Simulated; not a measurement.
# Single-point calculation, with input and output: SrTiO$_{3}$ (part 1 of 2)

SrTiO$_{3}$ (slab, 15 atoms in the cell), computed with DFT PBE, scalar-relativistic, plane waves, PAW, no spin polarisation.

The structure derives from an entry of the Crystallography Open Database. It belongs to a series of runs on one base structure; here: the film alone at its places in the stack. Figures and captions count atoms from 1; the log counts them from 0 in places.

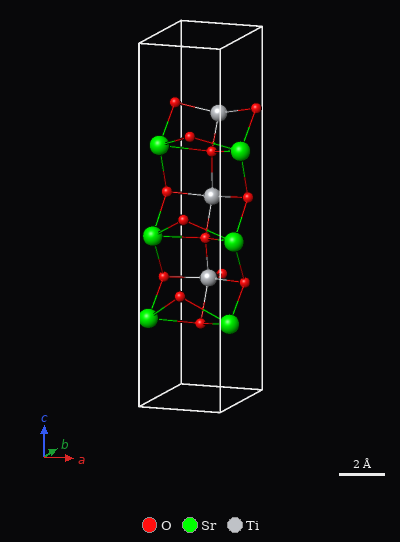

Fig. 1: The structure (ball-and-stick view of the cell of the calculation, with the vacuum cut short, seen slightly off an axis).

### The input
```yaml
crystal:
  lattice:
    - [3.8677060746, 0.0, 0.0]
    - [0.0, 5.469762386, 0.0]
    - [0.0, 0.0, 29.6694192189]
  atoms:
    - { symbol: O, position: [0.5, 0.5020957958, 0.4808306772] }
    - { symbol: O, position: [0.5, 1.0110399085, 0.5394440477] }
    - { symbol: Sr, position: [0.0, 0.2228049199, 0.4939749417] }
    - { symbol: Ti, position: [0.5, 0.6903995907, 0.5442784376] }
    - { symbol: O, position: [0.0, 0.5869191859, 0.5453897279] }
    - { symbol: O, position: [0.5, 0.6163170071, 0.6084124468] }
    - { symbol: O, position: [0.5, 0.0918554443, 0.6545212897] }
    - { symbol: Sr, position: [0.0, 0.3273602494, 0.6169018872] }
    - { symbol: Ti, position: [0.5, -0.2196904352, 0.6666754498] }
    - { symbol: O, position: [0.0, -0.3370942526, 0.6735963763] }
    - { symbol: O, position: [0.5, -0.2322268473, 0.7362805028] }
    - { symbol: O, position: [0.5, 0.2444826846, 0.7771584751] }
    - { symbol: Sr, position: [0.0, -0.5144412143, 0.7510237328] }
    - { symbol: Ti, position: [0.5, -0.0656911528, 0.7894754712] }
    - { symbol: O, position: [0.0, -0.1439818698, 0.8042215807] }
basis:
  ecutwfc: 420
kpoints:
  mp_grid: { grid: [7, 5, 1] }
hamiltonian:
  xc: pbe
scf:
  occupations: { method: gaussian, width: 0.05 }
output:
  forces: true
  stress: true
  eigenvalues: true
  write_density: true
  write_potential: true
  elf: true
  volumetric_format: npy
efield:
  axis: 3
  dipole_correction: true
  ramp_width: 0.04
```

Launched with:
```bash
dft run input.yaml --threads 4 --pin off --max-ram 10240MiB --backend cpu --events-out ev --progress --plain --runs-dir out
```

### Log
```
Engine: dft, x86_64-unknown-linux-gnu
Pseudopotentials: kind: paw
Pseudopotential: O, paw, valence charge 6, recommended cutoff 420 eV (normal), O.paw
Pseudopotential: Sr, paw, valence charge 10, recommended cutoff 420 eV (normal), Sr.paw
Pseudopotential: Ti, paw, valence charge 12, recommended cutoff 420 eV (normal), Ti.paw
Functional definition: PBE
  parameter kappa = 0.804
  parameter beta = 0.06672455060314922
  exchange = pbe_x(kappa = kappa, mu = beta*pi^2/3)
  correlation = pbe_c(beta = beta)
Crystal: 15 atoms, lattice volume = 627.669 Å³
Basis set: ecut = 420 eV, 12265 PW (Γ), exchange–correlation on 54×80×400 points (8 copies of the dense FFT grid, shifted against one another)
Bands: 75, of which v1, the nominal top of the filled ones, is band 60 counted from 1 (59 counted from 0)
Symmetry: 2 space group operations
Space group: Pm (ITA 6), of the structure as read, at distance tolerance 8.6e-5 Å
k-points: 12 of 35 (time reversal used)
Non-local potential: O, projectors of the file, l = 0: 2, l = 1: 2, l = 2: 1
Non-local potential: Sr, projectors of the file, l = 0: 3, l = 1: 2, l = 2: 2
Non-local potential: Ti, projectors of the file, l = 0: 3, l = 1: 2, l = 2: 3, l = 3: 1
PAW form: soft (Blöchl's): semilocal exchange-correlation on the pseudo side does not see the compensation charge
PAW one-centre angular grid: O, 110 points (default); XC on 64 Gauss nodes
PAW one-centre angular grid: Sr, 110 points (default); XC on 64 Gauss nodes
PAW one-centre angular grid: Ti, 590 points (default); XC on 64 Gauss nodes
Initial density: superposition of atomic densities (neutral atoms: chi_scale 0, normalization atom), corrected by the library's trained network
Initial wavefunctions: pseudopotential atomic-orbital guess
Functional: x = pbe(κ = 0.804, μ = 0.2195149727645171), c = pbe(β = 0.06672455060314922)
SCF iter   1: F=—  HF=-23259.758246 eV  |F-HF|=—  |Δ(HF+E_count)|=         —  Δρ=3.12e-3  dr2=4.86e-1  ethr=1.77e-3  p=-0.006 e·Å  D=-1.69e-3 V/Å  ΔV_dip=0.05 eV  dr2_dipole=2.08e-1  V_vac-E_F(+/−)=3.77/3.72 eV  ⟨swp⟩=8.6  Hψ=4618  notcnv=0  defer=4
efield: sawtooth ramp at fractional position 0.1225 (placed from the atoms, in the widest stretch of the axis that holds none; the zero of the levels goes with the place), width 0.0400; the density the first Hamiltonian is built on has a dipole p = -0.006 e·Å; the dipole correction subtracts the counter field D = -1.69e-3 V/Å, which shifts the + side's vacuum level by +0.05 eV against the − side's; the planar-averaged density in the ramp window peaks in size at 1.7e-6 e/Å³
preconditioner: auto → Resta (q_TF=auto, 2.071 Å⁻¹)  ε∞=2.5  [insulator: Δε(μ)=1.649 eV  Ē_g=11.477 eV  σ=0.050 eV  W_gap=1.00  n_scr=98 (ndim 8)  ℏωp=14.1 eV  f_vac=0.608  D(μ)=0.00/eV (n_scr^D=0)  ε∞_Penn≈2.5  vacuum switching on, ρ_ref=9.6e-3 e/Å³]
SCF iter   2: F=—  HF=-23260.100477 eV  |F-HF|=—  |Δ(HF+E_count)|=   3.42e-1  Δρ=5.45e-2  dr2=9.80e1  ethr=4.05e-4  p=0.251 e·Å  D=7.24e-2 V/Å  ΔV_dip=-2.15 eV  dr2_dipole=3.74e1  V_vac-E_F(+/−)=2.51/4.66 eV  ⟨swp⟩=3.0  Hψ=1550  notcnv=0  defer=95  recentre
preconditioner: auto → LDOS  [metal: Δε(μ)=0.013 eV  Ē_g=11.163 eV  σ=0.050 eV  W_gap=0.15  n_scr=98 (ndim 8)  ℏωp=14.1 eV  f_vac=0.608  D(μ)=9.46/eV (n_scr^D=42)  β→1.0]
SCF iter   3: F=—  HF=-23259.759752 eV  |F-HF|=—  |Δ(HF+E_count)|=   3.41e-1  Δρ=3.07e-3  dr2=4.72e-1  ethr=4.05e-4  p=0.000 e·Å  D=1.19e-4 V/Å  ΔV_dip=-0.00 eV  dr2_dipole=2.01e-1  V_vac-E_F(+/−)=3.74/3.74 eV  ⟨swp⟩=3.0  Hψ=1512  notcnv=0  defer=66
SCF iter   4: F=—  HF=-23259.742613 eV  |F-HF|=—  |Δ(HF+E_count)|=   1.71e-2  Δρ=2.84e-3  dr2=4.03e-1  ethr=3.93e-4  p=0.018 e·Å  D=5.10e-3 V/Å  ΔV_dip=-0.15 eV  dr2_dipole=1.74e-1  V_vac-E_F(+/−)=3.67/3.82 eV  ⟨swp⟩=1.0  Hψ=1044  notcnv=0  defer=80
SCF iter   5: F=—  HF=-23259.720506 eV  |F-HF|=—  |Δ(HF+E_count)|=   2.21e-2  Δρ=2.45e-3  dr2=3.26e-1  ethr=3.36e-4  p=0.045 e·Å  D=1.31e-2 V/Å  ΔV_dip=-0.39 eV  dr2_dipole=1.41e-1  V_vac-E_F(+/−)=3.52/3.91 eV  ⟨swp⟩=1.8  Hψ=796  notcnv=0  defer=84
SCF iter   6: F=—  HF=-23259.675537 eV  |F-HF|=—  |Δ(HF+E_count)|=   4.50e-2  Δρ=2.31e-3  dr2=1.75e-1  ethr=2.71e-4  p=0.122 e·Å  D=3.50e-2 V/Å  ΔV_dip=-1.04 eV  dr2_dipole=6.84e-2  V_vac-E_F(+/−)=3.14/4.18 eV  ⟨swp⟩=2.7  Hψ=1051  notcnv=0  defer=87
SCF iter   7: F=—  HF=-23259.678536 eV  |F-HF|=—  |Δ(HF+E_count)|=   3.00e-3  Δρ=2.23e-3  dr2=1.87e-1  ethr=1.46e-4  p=0.116 e·Å  D=3.36e-2 V/Å  ΔV_dip=-1.00 eV  dr2_dipole=7.50e-2  V_vac-E_F(+/−)=3.15/4.15 eV  ⟨swp⟩=1.2  Hψ=968  notcnv=0  defer=109
SCF iter   8: F=—  HF=-23259.671844 eV  |F-HF|=—  |Δ(HF+E_count)|=   6.69e-3  Δρ=2.21e-3  dr2=1.68e-1  ethr=1.46e-4  p=0.129 e·Å  D=3.73e-2 V/Å  ΔV_dip=-1.11 eV  dr2_dipole=6.53e-2  V_vac-E_F(+/−)=3.08/4.18 eV  ⟨swp⟩=1.1  Hψ=789  notcnv=0  defer=109
SCF iter   9: F=—  HF=-23259.657781 eV  |F-HF|=—  |Δ(HF+E_count)|=   1.41e-2  Δρ=1.86e-3  dr2=1.18e-1  ethr=1.40e-4  p=0.154 e·Å  D=4.44e-2 V/Å  ΔV_dip=-1.32 eV  dr2_dipole=4.53e-2  V_vac-E_F(+/−)=2.95/4.27 eV  ⟨swp⟩=2.0  Hψ=811  notcnv=0  defer=109
SCF iter  10: F=—  HF=-23259.642727 eV  |F-HF|=—  |Δ(HF+E_count)|=   1.51e-2  Δρ=1.32e-3  dr2=5.96e-2  ethr=9.82e-5  p=0.186 e·Å  D=5.36e-2 V/Å  ΔV_dip=-1.59 eV  dr2_dipole=2.31e-2  V_vac-E_F(+/−)=2.81/4.40 eV  ⟨swp⟩=1.3  Hψ=1050  notcnv=0  defer=107
SCF iter  11: F=—  HF=-23259.652714 eV  |F-HF|=—  |Δ(HF+E_count)|=   9.99e-3  Δρ=9.74e-3  dr2=3.34e0  ethr=4.97e-5  p=0.252 e·Å  D=7.25e-2 V/Å  ΔV_dip=-2.15 eV  dr2_dipole=1.35e0  V_vac-E_F(+/−)=2.50/4.65 eV  ⟨swp⟩=3.0  Hψ=1195  notcnv=0  defer=107  recentre
SCF iter  12: F=—  HF=-23259.633130 eV  |F-HF|=—  |Δ(HF+E_count)|=   1.96e-2  Δρ=7.16e-4  dr2=1.80e-2  ethr=4.97e-5  p=0.217 e·Å  D=6.25e-2 V/Å  ΔV_dip=-1.85 eV  dr2_dipole=7.04e-3  V_vac-E_F(+/−)=2.67/4.53 eV  ⟨swp⟩=1.2  Hψ=1049  notcnv=0  defer=102
SCF iter  13: F=—  HF=-23259.668917 eV  |F-HF|=—  |Δ(HF+E_count)|=   3.58e-2  Δρ=1.42e-2  dr2=7.09e0  ethr=1.50e-5  p=0.256 e·Å  D=7.38e-2 V/Å  ΔV_dip=-2.19 eV  dr2_dipole=2.85e0  V_vac-E_F(+/−)=2.47/4.67 eV  ⟨swp⟩=2.0  Hψ=1197  notcnv=0  defer=102  recentre
SCF iter  14: F=—  HF=-23259.642158 eV  |F-HF|=—  |Δ(HF+E_count)|=   2.68e-2  Δρ=6.32e-3  dr2=1.38e0  ethr=1.50e-5  p=0.246 e·Å  D=7.11e-2 V/Å  ΔV_dip=-2.11 eV  dr2_dipole=5.56e-1  V_vac-E_F(+/−)=2.53/4.64 eV  ⟨swp⟩=1.4  Hψ=1053  notcnv=0  defer=95
SCF iter  15: F=—  HF=-23259.633952 eV  |F-HF|=—  |Δ(HF+E_count)|=   8.21e-3  Δρ=7.36e-4  dr2=2.18e-2  ethr=1.50e-5  p=0.212 e·Å  D=6.12e-2 V/Å  ΔV_dip=-1.82 eV  dr2_dipole=8.81e-3  V_vac-E_F(+/−)=2.70/4.51 eV  ⟨swp⟩=2.0  Hψ=1167  notcnv=0  defer=95
SCF iter  16: F=—  HF=-23259.635002 eV  |F-HF|=—  |Δ(HF+E_count)|=   1.05e-3  Δρ=3.18e-3  dr2=3.53e-1  ethr=1.50e-5  p=0.242 e·Å  D=6.98e-2 V/Å  ΔV_dip=-2.07 eV  dr2_dipole=1.44e-1  V_vac-E_F(+/−)=2.55/4.62 eV  ⟨swp⟩=1.2  Hψ=1047  notcnv=0  defer=95  recentre
SCF iter  17: F=—  HF=-23259.647241 eV  |F-HF|=—  |Δ(HF+E_count)|=   1.22e-2  Δρ=8.12e-3  dr2=2.29e0  ethr=1.50e-5  p=0.249 e·Å  D=7.18e-2 V/Å  ΔV_dip=-2.13 eV  dr2_dipole=9.25e-1  V_vac-E_F(+/−)=2.51/4.64 eV  ⟨swp⟩=1.0  Hψ=805  notcnv=0  defer=95
SCF iter  18: F=—  HF=-23259.631669 eV  |F-HF|=—  |Δ(HF+E_count)|=   1.56e-2  Δρ=4.85e-4  dr2=9.12e-3  ethr=1.50e-5  p=0.224 e·Å  D=6.45e-2 V/Å  ΔV_dip=-1.91 eV  dr2_dipole=3.67e-3  V_vac-E_F(+/−)=2.64/4.56 eV  ⟨swp⟩=2.0  Hψ=990  notcnv=0  defer=95
SCF iter  19: F=—  HF=-23259.634232 eV  |F-HF|=—  |Δ(HF+E_count)|=   2.56e-3  Δρ=2.72e-3  dr2=2.60e-1  ethr=7.60e-6  p=0.241 e·Å  D=6.94e-2 V/Å  ΔV_dip=-2.06 eV  dr2_dipole=1.06e-1  V_vac-E_F(+/−)=2.56/4.62 eV  ⟨swp⟩=1.0  Hψ=1044  notcnv=0  defer=95  recentre
SCF iter  20: F=—  HF=-23259.632540 eV  |F-HF|=—  |Δ(HF+E_count)|=   1.69e-3  Δρ=1.68e-3  dr2=9.83e-2  ethr=7.60e-6  p=0.238 e·Å  D=6.86e-2 V/Å  ΔV_dip=-2.04 eV  dr2_dipole=4.00e-2  V_vac-E_F(+/−)=2.57/4.61 eV  ⟨swp⟩=1.0  Hψ=805  notcnv=0  defer=95
SCF iter  21: F=—  HF=-23259.631587 eV  |F-HF|=—  |Δ(HF+E_count)|=   9.53e-4  Δρ=8.96e-4  dr2=2.82e-2  ethr=7.60e-6  p=0.235 e·Å  D=6.78e-2 V/Å  ΔV_dip=-2.01 eV  dr2_dipole=1.15e-2  V_vac-E_F(+/−)=2.59/4.60 eV  ⟨swp⟩=1.0  Hψ=805  notcnv=0  defer=95
SCF iter  22: F=—  HF=-23259.631020 eV  |F-HF|=—  |Δ(HF+E_count)|=   5.67e-4  Δρ=8.28e-5  dr2=1.30e-4  ethr=7.60e-6  p=0.230 e·Å  D=6.62e-2 V/Å  ΔV_dip=-1.97 eV  dr2_dipole=4.11e-5  V_vac-E_F(+/−)=2.61/4.58 eV  ⟨swp⟩=1.0  Hψ=805  notcnv=0  defer=95
SCF iter  23: F=—  HF=-23259.631247 eV  |F-HF|=—  |Δ(HF+E_count)|=   2.26e-4  Δρ=3.51e-4  dr2=4.33e-3  ethr=1.08e-7  p=0.226 e·Å  D=6.52e-2 V/Å  ΔV_dip=-1.94 eV  dr2_dipole=1.76e-3  V_vac-E_F(+/−)=2.63/4.57 eV  ⟨swp⟩=2.0  Hψ=1129  notcnv=0  defer=95
SCF iter  24: F=—  HF=-23259.631428 eV  |F-HF|=—  |Δ(HF+E_count)|=   1.82e-4  Δρ=4.30e-4  dr2=6.73e-3  ethr=1.08e-7  p=0.225 e·Å  D=6.48e-2 V/Å  ΔV_dip=-1.92 eV  dr2_dipole=2.73e-3  V_vac-E_F(+/−)=2.64/4.56 eV  ⟨swp⟩=2.0  Hψ=966  notcnv=0  defer=95
SCF iter  25: F=—  HF=-23259.631289 eV  |F-HF|=—  |Δ(HF+E_count)|=   1.39e-4  Δρ=3.69e-4  dr2=4.87e-3  ethr=1.08e-7  p=0.226 e·Å  D=6.51e-2 V/Å  ΔV_dip=-1.93 eV  dr2_dipole=1.98e-3  V_vac-E_F(+/−)=2.63/4.57 eV  ⟨swp⟩=1.3  Hψ=824  notcnv=0  defer=95
SCF iter  26: F=—  HF=-23259.631135 eV  |F-HF|=—  |Δ(HF+E_count)|=   1.55e-4  Δρ=2.54e-4  dr2=2.26e-3  ethr=1.08e-7  p=0.228 e·Å  D=6.56e-2 V/Å  ΔV_dip=-1.95 eV  dr2_dipole=9.21e-4  V_vac-E_F(+/−)=2.63/4.57 eV  ⟨swp⟩=1.4  Hψ=833  notcnv=0  defer=95
SCF iter  27: F=—  HF=-23259.631048 eV  |F-HF|=—  |Δ(HF+E_count)|=   8.69e-5  Δρ=2.56e-5  dr2=2.59e-5  ethr=1.08e-7  p=0.230 e·Å  D=6.64e-2 V/Å  ΔV_dip=-1.97 eV  dr2_dipole=1.02e-5  V_vac-E_F(+/−)=2.61/4.58 eV  ⟨swp⟩=2.0  Hψ=1102  notcnv=0  defer=95
SCF iter  28: F=—  HF=-23259.630352 eV  |F-HF|=—  |Δ(HF+E_count)|=   6.96e-4  Δρ=3.45e-5  dr2=4.56e-5  ethr=2.16e-8  p=0.230 e·Å  D=6.64e-2 V/Å  ΔV_dip=-1.97 eV  dr2_dipole=1.84e-5  V_vac-E_F(+/−)=2.61/4.58 eV  ⟨swp⟩=2.0  Hψ=1204  notcnv=0  defer=95
SCF iter  29: F=—  HF=-23259.630350 eV  |F-HF|=—  |Δ(HF+E_count)|=   1.34e-6  Δρ=7.67e-6  dr2=1.59e-6  ethr=2.16e-8  p=0.230 e·Å  D=6.63e-2 V/Å  ΔV_dip=-1.97 eV  dr2_dipole=5.69e-7  V_vac-E_F(+/−)=2.61/4.58 eV  ⟨swp⟩=1.0  Hψ=805  notcnv=0  defer=95
SCF iter  30: F=—  HF=-23259.630350 eV  |F-HF|=—  |Δ(HF+E_count)|=   2.51e-9  Δρ=3.82e-6  dr2=4.47e-7  ethr=1.32e-9  p=0.230 e·Å  D=6.63e-2 V/Å  ΔV_dip=-1.97 eV  dr2_dipole=1.86e-7  V_vac-E_F(+/−)=2.61/4.58 eV  ⟨swp⟩=2.0  Hψ=833  notcnv=0  defer=95
SCF iter  31: F=-23259.630350 eV  HF=-23259.630350 eV  |F-HF|=3.32e-8  |Δ(HF+E_count)|=   4.66e-8  Δρ=9.59e-7  dr2=7.71e-9  ethr=8.33e-11  p=0.230 e·Å  D=6.63e-2 V/Å  ΔV_dip=-1.97 eV  dr2_dipole=1.33e-9  V_vac-E_F(+/−)=2.61/4.58 eV  ⟨swp⟩=21.9  Hψ=8401  notcnv=0
SCF 1 converged in 31 iterations: F = -23259.630350 eV  dr2 = 7.71e-9
  greatest PAW one-centre occupation: 0.999 electrons in one spin orbital (limit 2), on the Ti atom at site 3 (counted from 0), in its partial waves of l = 0
```

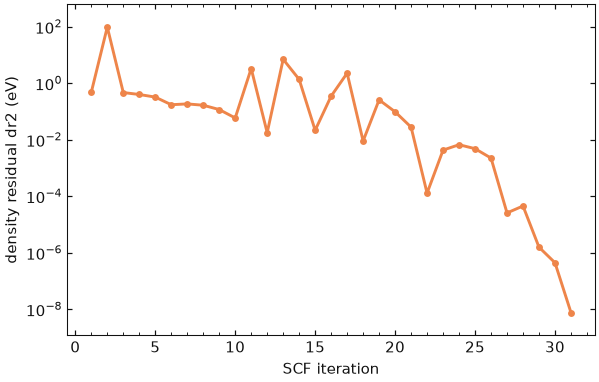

Fig. 2: Convergence of the self-consistent field: density residual dr2 against the SCF iteration. The residual falls unevenly and jumps up by a factor of two or more 7 times on the way down.

A run of the PBE single point behind this (15 atoms in its input) took 37 s of wall time on 4 threads of Intel Xeon Platinum 8375C (Ice Lake), with a peak memory of 1.5 GiB. The host was shared, and the program was a development build.
